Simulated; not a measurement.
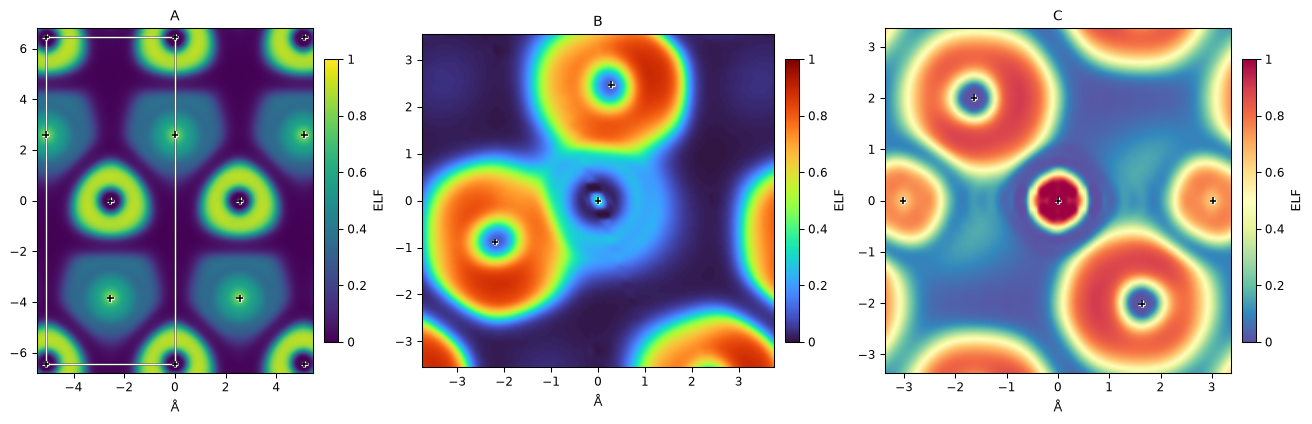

The electron localisation function of 3 systems, each on a plane through atoms (crosses mark nuclei in the plane).

Theory: DFT PBE, scalar-relativistic, plane waves, PAW.

System 1: CsAu, the (001) plane of the conventional cell. Space group Cmcm; a generated structure, not necessarily the stable one.

```yaml
crystal:
  lattice:
    - [5.10929, 0.00000, 0.00000]
    - [0.00000, 12.90780, 0.00000]
    - [0.00000, 0.00000, 5.10683]
  atoms:
    - { symbol: Cs, position: [0.00000, 0.36017, 0.25000] }
    - { symbol: Cs, position: [0.50000, 0.86017, 0.25000] }
    - { symbol: Cs, position: [0.00000, 0.63983, 0.75000] }
    - { symbol: Cs, position: [0.50000, 0.13983, 0.75000] }
    - { symbol: Au, position: [0.00000, 0.06159, 0.25000] }
    - { symbol: Au, position: [0.50000, 0.56159, 0.25000] }
    - { symbol: Au, position: [0.00000, 0.93841, 0.75000] }
    - { symbol: Au, position: [0.50000, 0.43841, 0.75000] }
```

System 2: LiVS2, the (110) plane of the conventional cell. Space group P-3m1; spin-polarised.

```xyz
4
Lattice="3.4787 0.0000 0.0000 -1.7394 3.0127 0.0000 0.0000 0.0000 6.0476" Properties=species:S:1:pos:R:3 pbc="T T T"
Li    0.0000    0.0000    3.0238
V     0.0000    0.0000    0.0000
S     0.0000    2.0085    1.3891
S     1.7394    1.0042    4.6586
```

System 3: Ga2Se3, the (010) plane of the conventional cell. Space group Cc.

```
CELL_PARAMETERS angstrom
-6.80373 0.00000 -0.00061
0.00000 11.98440 0.00000
2.15758 0.00000 -6.41475
ATOMIC_POSITIONS crystal
Ga 0.53154 0.25086 0.00497
Ga 0.03154 0.75086 0.00497
Ga 0.53154 0.74914 0.50497
Ga 0.03154 0.24914 0.50497
Ga 0.99924 0.41482 0.00087
Ga 0.49924 0.91482 0.00087
Ga 0.99924 0.58518 0.50087
Ga 0.49924 0.08518 0.50087
Se 0.64385 0.74249 0.89218
Se 0.14385 0.24249 0.89218
Se 0.64385 0.25751 0.39218
Se 0.14385 0.75751 0.39218
Se 0.66274 0.07776 0.88671
Se 0.16274 0.57776 0.88671
Se 0.66274 0.92224 0.38671
Se 0.16274 0.42224 0.38671
Se 0.63282 0.41391 0.86287
Se 0.13282 0.91391 0.86287
Se 0.63282 0.58609 0.36287
Se 0.13282 0.08609 0.36287
```

Question: Which map belongs to which system?

Answer: Panel A is system 1, CsAu: the plane holds Cs and Au. Cs–Au (3.64 Å): the ELF is about 0.05 at the midpoint: no shared electron pair shows on this line. Panel B is system 3, Ga2Se3: the plane holds Ga and Se. Ga–Se (2.37 Å): the ELF is about 0.70 at the midpoint. Panel C is system 2, LiVS2: the plane holds Li, V and S. V–S (2.44 Å): the ELF peaks at about 0.90 in the valence shell of S, 0.8 Å from its nucleus, and is about 0.50 at the midpoint.

Wall-clock times: PBE single point (4 atoms), 72 s; PBE cell relaxation (2 runs, 4 to 10 atoms), 36 s to 2.1 min each. They ran on one thread of AMD EPYC 9R45 (Zen 5). Launch command: `dft run input.yaml --threads 1 --pin off --max-ram 2560MiB --backend cpu --events-out ev --progress --plain --runs-dir out`. Each time covers all that its run computed. The hosts were shared, and the program was a development build.
